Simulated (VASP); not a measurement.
**Mg: geometry relaxation**

- system: Mg (I4/mmm, 1 atom in the cell)
- method: Kohn-Sham DFT of a periodic cell, r2SCAN with rVV10, VASP PAW PBE potentials, recommended, release 54 (VASP 6.6.1)

The structure derives from a Materials Project entry.

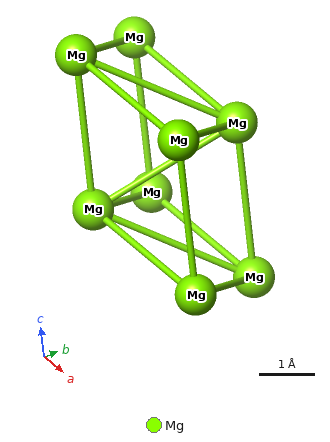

The structure as given in the input (ball-and-stick view of the cell of the calculation, seen slightly off an axis).

## INCAR
```
PREC     = Accurate       # precision mode
ENCUT    = 600            # plane-wave cutoff, eV
EDIFF    = 1E-8           # SCF threshold, eV
ISMEAR   = -5             # smearing method
SIGMA    = 0.05           # smearing width, eV
LREAL    = False          # projectors in reciprocal space
LASPH    = True           # aspherical terms in the spheres
NELM     = 75             # most SCF steps
ALGO     = Normal         # electronic algorithm
ISIF     = 3              # what is computed and relaxed
LWAVE    = False          # write WAVECAR
LCHARG   = False          # write CHGCAR
METAGGA  = R2SCAN         # meta-GGA
LMIXTAU  = True         
LUSE_VDW = True         
IVDW_NL  = 2            
BPARAM   = 11.95        
CPARAM   = 0.0093       
IBRION   = 2              # ionic algorithm
NSW      = 40             # ionic steps
EDIFFG   = -0.002         # ionic threshold
```

## KPOINTS
```
regular mesh
0
Gamma
  2 1 1
```

## POSCAR
```
Mg
3.0923
   -0.593730113508      0.593730113508      0.543092203214
    0.593730113508     -0.593730113508      0.543092203214
    0.593730113508      0.593730113508     -0.543092203214
Mg
1
Direct
    0.0000000000      0.0000000000      0.0000000000
```

Run as:
```bash
cat potpaw_PBE.54/Mg/POTCAR > POTCAR
mpirun -np 1 vasp_std > vasp.out
```

## Parts of OUTCAR
```
PREC = Accurate
   ENCUT = 600
   EDIFF = 1E-8
   ISMEAR = -5
   LREAL = False
   LASPH = True
   NELM = 75
   ISIF = 3
   METAGGA = R2SCAN
   IVDW_NL = 2
   BPARAM = 11.95
   IBRION = 2
   NSW = 40
   EDIFFG = -0.002

 ion  position               nearest neighbor table
   1  0.000  0.000  0.000-

  LATTYP: Found a body centered tetragonal cell.
 ALAT       =     3.6719832600
 C/A-ratio  =     0.9147122419

  Lattice vectors:

 A1 = (  -1.8359916300,   1.8359916300,   1.6794040200)
 A2 = (   1.8359916300,  -1.8359916300,   1.6794040200)
 A3 = (   1.8359916300,   1.8359916300,  -1.6794040200)

Analysis of symmetry for initial positions (statically):
=====================================================================
 Subroutine PRICEL returns:
 Original cell was already a primitive cell.

 Routine SETGRP: Setting up the symmetry group for a
 body centered tetragonal supercell.

 Subroutine GETGRP returns: Found 16 space group operations
 (whereof 16 operations were pure point group operations)
 out of a pool of 16 trial point group operations.

The static configuration has the point symmetry D_4h.

Analysis of symmetry for dynamics (positions and initial velocities):
=====================================================================
 Subroutine PRICEL returns:
 Original cell was already a primitive cell.

 Routine SETGRP: Setting up the symmetry group for a
 body centered tetragonal supercell.

 Subroutine GETGRP returns: Found 16 space group operations
 (whereof 16 operations were pure point group operations)
 out of a pool of 16 trial point group operations.

The dynamic configuration has the point symmetry D_4h.

 Subroutine INISYM returns: Found 16 space group operations
 (whereof 16 operations are pure point group operations),
 and found     1 'primitive' translations

----------------------------------------------------------------------------------------

                                     Primitive cell

  volume of cell :      22.6442

  direct lattice vectors                    reciprocal lattice vectors
    -1.835991630  1.835991630  1.679404020     0.000000000  0.272332396  0.297724665
     1.835991630 -1.835991630  1.679404020     0.272332396  0.000000000  0.297724665
     1.835991630  1.835991630 -1.679404020     0.272332396  0.272332396  0.000000000

  length of vectors
     3.092269133  3.092269133  3.092269133     0.403490905  0.403490905  0.385136168

  position of ions in fractional coordinates (direct lattice)
     0.000000000  0.000000000  0.000000000

  ion indices of the primitive-cell ions
   primitive index   ion index
                 1           1

----------------------------------------------------------------------------------------

 KPOINTS: regular mesh

Automatic generation of k-mesh.
 Grid dimensions read from file:
 generate k-points for:    2    1    1

 Generating k-lattice:

  Cartesian coordinates                     Fractional coordinates (reciprocal lattice)
     0.000000000  0.136166198  0.148862333     0.500000000  0.000000000  0.000000000
     0.272332396  0.000000000  0.297724665     0.000000000  1.000000000  0.000000000
     0.272332396  0.272332396  0.000000000     0.000000000  0.000000000  1.000000000

  Length of vectors
     0.201745453  0.403490905  0.385136168

  Shift w.r.t. Gamma in fractional coordinates (k-lattice)
     0.000000000  0.000000000  0.000000000

 -----------------------------------------------------------------------------
|                                                                             |
|           W    W    AA    RRRRR   N    N  II  N    N   GGGG   !!!           |
|           W    W   A  A   R    R  NN   N  II  NN   N  G    G  !!!           |
|           W    W  A    A  R    R  N N  N  II  N N  N  G       !!!           |
|           W WW W  AAAAAA  RRRRR   N  N N  II  N  N N  G  GGG   !            |
|           WW  WW  A    A  R   R   N   NN  II  N   NN  G    G                |
|           W    W  A    A  R    R  N    N  II  N    N   GGGG   !!!           |
|                                                                             |
|     Your reciprocal lattice and k-lattice belong to different lattice       |
|     classes:                                                                |
|                                                                             |
|        The reciprocal lattice is body-centered tetragonal,                  |
|        whereas your k-lattice is base-centered monoclinic.                  |
|                                                                             |
|     Results are often still useful ...                                      |
|                                                                             |
 -----------------------------------------------------------------------------

 WARNING: IBZKPT: internal override: KBLOWUP is changed to .FALSE.
      ... skipping the blow-up phase ...

 -----------------------------------------------------------------------------
|                                                                             |
|     EEEEEEE  RRRRRR   RRRRRR   OOOOOOO  RRRRRR      ###     ###     ###     |
|     E        R     R  R     R  O     O  R     R     ###     ###     ###     |
|     E        R     R  R     R  O     O  R     R     ###     ###     ###     |
|     EEEEE    RRRRRR   RRRRRR   O     O  RRRRRR       #       #       #      |
|     E        R   R    R   R    O     O  R   R                               |
|     E        R    R   R    R   O     O  R    R      ###     ###     ###     |
|     EEEEEEE  R     R  R     R  OOOOOOO  R     R     ###     ###     ###     |
|                                                                             |
|     IBZKPT: tetrahedron method fails for NKPT<4. NKPT = 2                   |
|                                                                             |
|       ---->  I REFUSE TO CONTINUE WITH THIS SICK JOB ... BYE!!! <----       |
|                                                                             |
 -----------------------------------------------------------------------------
```

## What the run reported

```csv
quantity,value
outcome,refused by the program
space group (tolerance 0.01 Å),I4/mmm (139)
hardware,"1 thread of Intel Xeon @ 2.90GHz (Ice Lake), 360 GiB of memory available, shared host"
```

Some settings of this run were drawn to be unusual or wrong (NELM set to 75; ISMEAR set to -5; k set to [2, 1, 1]). The program refused the input: “IBZKPT: tetrahedron method fails for NKPT<4. NKPT = 2 ---->  I REFUSE TO CONTINUE WITH THIS SICK JOB ... BYE!!! <----”

Cost: the VASP run behind this lasted 1.1 s of wall time on one MPI rank of Intel Xeon Platinum 8375C (Ice Lake). The machine was shared with other jobs, which can slow a run.
